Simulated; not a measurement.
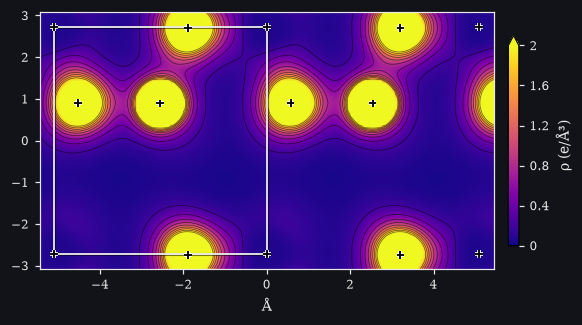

The valence electron density on a plane through atoms (crosses mark nuclei in the plane).

Computed with DFT LDA, scalar-relativistic, plane waves, PAW.

Candidates:
A. Al₃Cu, a = 2.76 Å, b = 2.76 Å, c = 7.50 Å, α = 90.00°, β = 90.00°, γ = 90.00°. Space group P4/mmm; a cell that goes back to a database of computed crystals (as listed there, or changed since), not necessarily the ambient phase; computed without spin polarisation.
B. AlGaN₂, a = 3.15 Å, b = 3.15 Å, c = 5.10 Å, α = 90.00°, β = 90.00°, γ = 120.00°. Space group P1; a cell that goes back to a database of computed crystals (as listed there, or changed since), not necessarily the ambient phase; computed pressure about −5 GPa in this cell.

### Which system is this?

Candidate B: AlGaN₂ on the (110) plane of the conventional cell, which holds Al, Ga and N. Al–N (1.89 Å): the density is about 0.69 e/Å³ at the midpoint. Ga–N (1.94 Å): ρ at the midpoint is about 0.76 e/Å³.

Wall time of the runs with 4 atoms in the input: LDA single point, 8.9 s on 2 threads; LDA cell relaxation, 31 s on one thread. They ran on Intel Xeon 6975P-C (Granite Rapids). This isn't a like-for-like benchmark. The hosts were shared with other jobs. The program was a development build.
